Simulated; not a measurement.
# C9H: geometry relaxation (part 3 of 3)

Continued. System: C9H (slab, 10 atoms in the cell). Method: DFT PBE+D3(BJ), scalar-relativistic, plane waves, PAW, no spin polarisation; cutoff 420 eV, 12×12×1 k-mesh, Gaussian smearing of 0.1 eV. The structure derives from an entry of the Crystallography Open Database. The input holds or restrains some coordinates. It belongs to a series of runs on one base structure; here: CH put at a hollow C-C site.

Geometry of the input (Å; fractional positions):
```
2.4650  0.0000  0.0000
-1.2325  2.1347  0.0000
0.0000  0.0000  30.2077
C  0.0000  0.0000  0.2814
C  0.6667  0.3333  0.2814
C  0.0000  0.0000  0.3929
C  0.3333  0.6667  0.3929
C  0.0000  0.0000  0.5045
C  0.6667  0.3333  0.5045
C  0.0000  0.0000  0.6160
C  0.3333  0.6667  0.6160
C  0.6667  0.3333  0.6339
H  0.6667  0.3333  0.6703
```

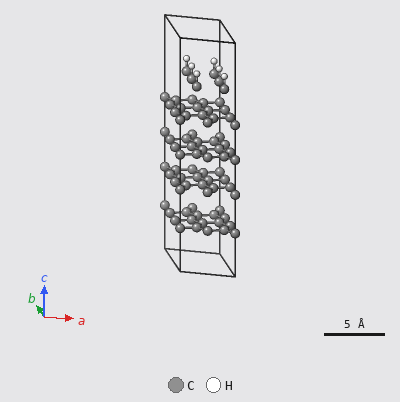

**Figure 1.** The geometry at step 11 of the log (ball-and-stick view of the 2 × 3 repeat of the cell, with the vacuum cut short, seen slightly off an axis).

Trajectory as extended XYZ, continued:
```
10
Lattice="2.4650 0.0000 0.0000 -1.2325 2.1347 0.0000 0.0000 0.0000 30.2077" Properties=species:S:1:pos:R:3:forces:R:3 step=3 energy=-2264.69578
C     0.0000    0.0000    8.5000    0.0000   0.0000   0.0121
C     1.2325    0.7116    8.5000    0.0000   0.0000  -0.0119
C     0.0000    0.0000   11.8692    0.0000   0.0000   0.0078
C     0.0000    1.4232   11.8692    0.0000   0.0000   0.0262
C     0.0000    0.0000   15.3692    0.0000   0.0000  -0.1689
C     1.2325    0.7116   15.3711    0.0000   0.0000  -0.1438
C     0.0000    0.0000   18.3104    0.0000   0.0000  -2.7704
C     0.0000    1.4232   18.3065    0.0000   0.0000  -2.9495
C     1.2325    0.7116   19.2969    0.0000   0.0000   5.0312
H     1.2325    0.7116   20.3682    0.0000   0.0000   0.9679
10
Lattice="2.4650 0.0000 0.0000 -1.2325 2.1347 0.0000 0.0000 0.0000 30.2077" Properties=species:S:1:pos:R:3:forces:R:3 step=4 energy=-2266.40142
C     0.0000    0.0000    8.5000    0.0000   0.0000   0.0124
C     1.2325    0.7116    8.5000    0.0000   0.0000  -0.0113
C     0.0000    0.0000   11.8692    0.0000   0.0000  -0.0061
C     0.0000    1.4232   11.8692    0.0000   0.0000   0.0212
C     0.0000    0.0000   15.2774    0.0000   0.0000  -0.0685
C     1.2325    0.7116   15.2803    0.0000   0.0000  -0.1692
C     0.0000    0.0000   18.2062    0.0000   0.0000  -2.0075
C     0.0000    1.4232   18.1994    0.0000   0.0000  -2.1443
C     1.2325    0.7116   19.4771    0.0000   0.0000   3.3640
H     1.2325    0.7116   20.5623    0.0000   0.0000   1.0094
10
Lattice="2.4650 0.0000 0.0000 -1.2325 2.1347 0.0000 0.0000 0.0000 30.2077" Properties=species:S:1:pos:R:3:forces:R:3 step=5 energy=-2268.08047
C     0.0000    0.0000    8.5000    0.0000   0.0000   0.0122
C     1.2325    0.7116    8.5000    0.0000   0.0000  -0.0120
C     0.0000    0.0000   11.8692    0.0000   0.0000  -0.0019
C     0.0000    1.4232   11.8692    0.0000   0.0000   0.0116
C     0.0000    0.0000   15.2715    0.0000   0.0000  -0.2681
C     1.2325    0.7116   15.2645    0.0000   0.0000  -0.2602
C     0.0000    0.0000   18.0358    0.0000   0.0000  -2.4702
C     0.0000    1.4232   18.0229    0.0000   0.0000  -2.3294
C     1.2325    0.7116   19.6718    0.0000   0.0000   2.6932
H     1.2325    0.7116   20.7356    0.0000   0.0000   2.6247
10
Lattice="2.4650 0.0000 0.0000 -1.2325 2.1347 0.0000 0.0000 0.0000 30.2077" Properties=species:S:1:pos:R:3:forces:R:3 step=6 energy=-2269.74777
C     0.0000    0.0000    8.5000    0.0000   0.0000   0.0113
C     1.2325    0.7116    8.5000    0.0000   0.0000  -0.0128
C     0.0000    0.0000   11.8692    0.0000   0.0000  -0.0032
C     0.0000    1.4232   11.8692    0.0000   0.0000   0.0047
C     0.0000    0.0000   15.2490    0.0000   0.0000  -0.4834
C     1.2325    0.7116   15.2424    0.0000   0.0000  -0.6565
C     0.0000    0.0000   17.8596    0.0000   0.0000  -1.4062
C     0.0000    1.4232   17.8501    0.0000   0.0000  -1.0153
C     1.2325    0.7116   19.8652    0.0000   0.0000   1.7356
H     1.2325    0.7116   20.9350    0.0000   0.0000   1.8251
10
Lattice="2.4650 0.0000 0.0000 -1.2325 2.1347 0.0000 0.0000 0.0000 30.2077" Properties=species:S:1:pos:R:3:forces:R:3 step=7 energy=-2270.50472
C     0.0000    0.0000    8.5000    0.0000   0.0000   0.0126
C     1.2325    0.7116    8.5000    0.0000   0.0000  -0.0123
C     0.0000    0.0000   11.8692    0.0000   0.0000  -0.0241
C     0.0000    1.4232   11.8692    0.0000   0.0000  -0.0191
C     0.0000    0.0000   15.1456    0.0000   0.0000  -0.4843
C     1.2325    0.7116   15.1375    0.0000   0.0000  -0.5858
C     0.0000    0.0000   17.7655    0.0000   0.0000  -0.4388
C     0.0000    1.4232   17.7614    0.0000   0.0000  -0.1476
C     1.2325    0.7116   20.0587    0.0000   0.0000   0.1835
H     1.2325    0.7116   21.1333    0.0000   0.0000   1.5153
10
Lattice="2.4650 0.0000 0.0000 -1.2325 2.1347 0.0000 0.0000 0.0000 30.2077" Properties=species:S:1:pos:R:3:forces:R:3 step=8 energy=-2270.88173
C     0.0000    0.0000    8.5000    0.0000   0.0000   0.0105
C     1.2325    0.7116    8.5000    0.0000   0.0000  -0.0112
C     0.0000    0.0000   11.8692    0.0000   0.0000  -0.0645
C     0.0000    1.4232   11.8692    0.0000   0.0000  -0.0845
C     0.0000    0.0000   14.9786    0.0000   0.0000  -0.3044
C     1.2325    0.7116   14.9682    0.0000   0.0000  -0.1666
C     0.0000    0.0000   17.7542    0.0000   0.0000  -0.1381
C     0.0000    1.4232   17.7563    0.0000   0.0000  -0.1157
C     1.2325    0.7116   20.2472    0.0000   0.0000  -0.3644
H     1.2325    0.7116   21.3289    0.0000   0.0000   1.2437
10
Lattice="2.4650 0.0000 0.0000 -1.2325 2.1347 0.0000 0.0000 0.0000 30.2077" Properties=species:S:1:pos:R:3:forces:R:3 step=9 energy=-2271.04596
C     0.0000    0.0000    8.5000    0.0000   0.0000   0.0068
C     1.2325    0.7116    8.5000    0.0000   0.0000  -0.0108
C     0.0000    0.0000   11.8692    0.0000   0.0000  -0.1113
C     0.0000    1.4232   11.8692    0.0000   0.0000  -0.1642
C     0.0000    0.0000   14.8541    0.0000   0.0000  -0.0731
C     1.2325    0.7116   14.8497    0.0000   0.0000  -0.0231
C     0.0000    0.0000   17.7620    0.0000   0.0000  -0.0049
C     0.0000    1.4232   17.7650    0.0000   0.0000  -0.0663
C     1.2325    0.7116   20.4290    0.0000   0.0000  -0.3571
H     1.2325    0.7116   21.5238    0.0000   0.0000   0.8063
10
Lattice="2.4650 0.0000 0.0000 -1.2325 2.1347 0.0000 0.0000 0.0000 30.2077" Properties=species:S:1:pos:R:3:forces:R:3 step=10 energy=-2271.11565
C     0.0000    0.0000    8.5000    0.0000   0.0000   0.0062
C     1.2325    0.7116    8.5000    0.0000   0.0000  -0.0112
C     0.0000    0.0000   11.8692    0.0000   0.0000  -0.0884
C     0.0000    1.4232   11.8692    0.0000   0.0000  -0.1339
C     0.0000    0.0000   14.8962    0.0000   0.0000  -0.0371
C     1.2325    0.7116   14.8935    0.0000   0.0000  -0.0199
C     0.0000    0.0000   17.8709    0.0000   0.0000   0.0133
C     0.0000    1.4232   17.8732    0.0000   0.0000  -0.0400
C     1.2325    0.7116   20.6196    0.0000   0.0000  -0.2038
H     1.2325    0.7116   21.7238    0.0000   0.0000   0.5155
10
Lattice="2.4650 0.0000 0.0000 -1.2325 2.1347 0.0000 0.0000 0.0000 30.2077" Properties=species:S:1:pos:R:3:forces:R:3 step=11 energy=-2271.16354
C     0.0000    0.0000    8.5000    0.0000   0.0000   0.0068
C     1.2325    0.7116    8.5000    0.0000   0.0000  -0.0104
C     0.0000    0.0000   11.8692    0.0000   0.0000  -0.0796
C     0.0000    1.4232   11.8692    0.0000   0.0000  -0.1226
C     0.0000    0.0000   14.9169    0.0000   0.0000   0.0127
C     1.2325    0.7116   14.9163    0.0000   0.0000  -0.0155
C     0.0000    0.0000   17.9577    0.0000   0.0000   0.0287
C     0.0000    1.4232   17.9593    0.0000   0.0000  -0.0112
C     1.2325    0.7116   20.8015    0.0000   0.0000  -0.0243
H     1.2325    0.7116   21.9159    0.0000   0.0000   0.2148
10
Lattice="2.4650 0.0000 0.0000 -1.2325 2.1347 0.0000 0.0000 0.0000 30.2077" Properties=species:S:1:pos:R:3:forces:R:3 step=12 energy=-2271.19442
C     0.0000    0.0000    8.5000    0.0000   0.0000   0.0063
C     1.2325    0.7116    8.5000    0.0000   0.0000  -0.0112
C     0.0000    0.0000   11.8692    0.0000   0.0000  -0.0614
C     0.0000    1.4232   11.8692    0.0000   0.0000  -0.0983
C     0.0000    0.0000   14.9546    0.0000   0.0000   0.0318
C     1.2325    0.7116   14.9552    0.0000   0.0000  -0.0226
C     0.0000    0.0000   18.0529    0.0000   0.0000   0.0305
C     0.0000    1.4232   18.0535    0.0000   0.0000   0.0163
C     1.2325    0.7116   20.9830    0.0000   0.0000   0.1346
H     1.2325    0.7116   22.1061    0.0000   0.0000  -0.0259
10
Lattice="2.4650 0.0000 0.0000 -1.2325 2.1347 0.0000 0.0000 0.0000 30.2077" Properties=species:S:1:pos:R:3:forces:R:3 step=13 energy=-2271.21602
C     0.0000    0.0000    8.5000    0.0000   0.0000   0.0067
C     1.2325    0.7116    8.5000    0.0000   0.0000  -0.0113
C     0.0000    0.0000   11.8692    0.0000   0.0000  -0.0435
C     0.0000    1.4232   11.8692    0.0000   0.0000  -0.0713
C     0.0000    0.0000   15.0085    0.0000   0.0000   0.0272
C     1.2325    0.7116   15.0086    0.0000   0.0000  -0.0024
C     0.0000    0.0000   18.1855    0.0000   0.0000   0.0094
C     0.0000    1.4232   18.1854    0.0000   0.0000   0.0152
C     1.2325    0.7116   21.1694    0.0000   0.0000   0.2345
H     1.2325    0.7116   22.2977    0.0000   0.0000  -0.1646
10
Lattice="2.4650 0.0000 0.0000 -1.2325 2.1347 0.0000 0.0000 0.0000 30.2077" Properties=species:S:1:pos:R:3:forces:R:3 step=14 energy=-2271.22911
C     0.0000    0.0000    8.5000    0.0000   0.0000   0.0071
C     1.2325    0.7116    8.5000    0.0000   0.0000  -0.0115
C     0.0000    0.0000   11.8692    0.0000   0.0000  -0.0286
C     0.0000    1.4232   11.8692    0.0000   0.0000  -0.0484
C     0.0000    0.0000   15.0628    0.0000   0.0000  -0.0001
C     1.2325    0.7116   15.0618    0.0000   0.0000   0.0103
C     0.0000    0.0000   18.2772    0.0000   0.0000   0.0434
C     0.0000    1.4232   18.2781    0.0000   0.0000   0.0148
C     1.2325    0.7116   21.3642    0.0000   0.0000  -0.0003
H     1.2325    0.7116   22.4862    0.0000   0.0000   0.0136
10
Lattice="2.4650 0.0000 0.0000 -1.2325 2.1347 0.0000 0.0000 0.0000 30.2077" Properties=species:S:1:pos:R:3:forces:R:3 step=15 energy=-2271.23339
C     0.0000    0.0000    8.5000    0.0000   0.0000   0.0076
C     1.2325    0.7116    8.5000    0.0000   0.0000  -0.0115
C     0.0000    0.0000   11.8692    0.0000   0.0000  -0.0181
C     0.0000    1.4232   11.8692    0.0000   0.0000  -0.0309
C     0.0000    0.0000   15.1134    0.0000   0.0000   0.0259
C     1.2325    0.7116   15.1132    0.0000   0.0000   0.0233
C     0.0000    0.0000   18.4722    0.0000   0.0000  -0.0330
C     0.0000    1.4232   18.4722    0.0000   0.0000  -0.0338
C     1.2325    0.7116   21.4573    0.0000   0.0000   0.0779
H     1.2325    0.7116   22.5799    0.0000   0.0000  -0.0075
10
Lattice="2.4650 0.0000 0.0000 -1.2325 2.1347 0.0000 0.0000 0.0000 30.2077" Properties=species:S:1:pos:R:3:forces:R:3 step=16 energy=-2271.23789
C     0.0000    0.0000    8.5000    0.0000   0.0000   0.0093
C     1.2325    0.7116    8.5000    0.0000   0.0000  -0.0121
C     0.0000    0.0000   11.8692    0.0000   0.0000   0.0081
C     0.0000    1.4232   11.8692    0.0000   0.0000   0.0107
C     0.0000    0.0000   15.2935    0.0000   0.0000   0.0053
C     1.2325    0.7116   15.2947    0.0000   0.0000  -0.0596
C     0.0000    0.0000   18.5734    0.0000   0.0000  -0.0118
C     0.0000    1.4232   18.5721    0.0000   0.0000   0.0296
C     1.2325    0.7116   21.6449    0.0000   0.0000   0.1443
H     1.2325    0.7116   22.7719    0.0000   0.0000  -0.1237
10
Lattice="2.4650 0.0000 0.0000 -1.2325 2.1347 0.0000 0.0000 0.0000 30.2077" Properties=species:S:1:pos:R:3:forces:R:3 step=17 energy=-2271.23898
C     0.0000    0.0000    8.5000    0.0000   0.0000   0.0084
C     1.2325    0.7116    8.5000    0.0000   0.0000  -0.0119
C     0.0000    0.0000   11.8692    0.0000   0.0000  -0.0009
C     0.0000    1.4232   11.8692    0.0000   0.0000  -0.0040
C     0.0000    0.0000   15.2116    0.0000   0.0000  -0.0023
C     1.2325    0.7116   15.2106    0.0000   0.0000   0.0239
C     0.0000    0.0000   18.6244    0.0000   0.0000   0.0171
C     0.0000    1.4232   18.6249    0.0000   0.0000  -0.0016
C     1.2325    0.7116   21.8294    0.0000   0.0000  -0.1332
H     1.2325    0.7116   22.9482    0.0000   0.0000   0.1065
10
Lattice="2.4650 0.0000 0.0000 -1.2325 2.1347 0.0000 0.0000 0.0000 30.2077" Properties=species:S:1:pos:R:3:forces:R:3 step=18 energy=-2271.24078
C     0.0000    0.0000    8.5000    0.0000   0.0000   0.0090
C     1.2325    0.7116    8.5000    0.0000   0.0000  -0.0117
C     0.0000    0.0000   11.8692    0.0000   0.0000   0.0024
C     0.0000    1.4232   11.8692    0.0000   0.0000   0.0017
C     0.0000    0.0000   15.2428    0.0000   0.0000  -0.0006
C     1.2325    0.7116   15.2424    0.0000   0.0000   0.0014
C     0.0000    0.0000   18.6195    0.0000   0.0000   0.0029
C     0.0000    1.4232   18.6195    0.0000   0.0000   0.0022
C     1.2325    0.7116   21.7550    0.0000   0.0000  -0.0060
H     1.2325    0.7116   22.8776    0.0000   0.0000  -0.0010
10
Lattice="2.4650 0.0000 0.0000 -1.2325 2.1347 0.0000 0.0000 0.0000 30.2077" Properties=species:S:1:pos:R:3:forces:R:3 step=19 energy=-2271.24079
C     0.0000    0.0000    8.5000    0.0000   0.0000   0.0088
C     1.2325    0.7116    8.5000    0.0000   0.0000  -0.0119
C     0.0000    0.0000   11.8692    0.0000   0.0000   0.0022
C     0.0000    1.4232   11.8692    0.0000   0.0000   0.0015
C     0.0000    0.0000   15.2428    0.0000   0.0000  -0.0008
C     1.2325    0.7116   15.2424    0.0000   0.0000   0.0011
C     0.0000    0.0000   18.6195    0.0000   0.0000   0.0027
C     0.0000    1.4232   18.6195    0.0000   0.0000   0.0020
C     1.2325    0.7116   21.7550    0.0000   0.0000  -0.0052
H     1.2325    0.7116   22.8776    0.0000   0.0000  -0.0005
```

Key numbers:

```tsv
quantity	value
outcome	converged under the restraints of the input
electrons treated	37
free energy	−2271.2408 eV
work function, top face	4.15 eV
work function, bottom face	4.27 eV
Fermi energy	1.243 eV
gap on the k-point mesh	none (metallic)
final volume	158.96 Å³
work function (upper face)	4.15 eV
largest force (length of the vector) at the end, held atoms and coordinates included	0.012 eV/Å
hardware	2 threads of AMD EPYC (Zen 3), 32 GiB of memory available, shared host
wall time	80 s (CPU time 2.6 min)
peak memory	0.49 GiB
```

Remarks:

Notes on the run: the exchange-correlation potential is rough where the density is thin.
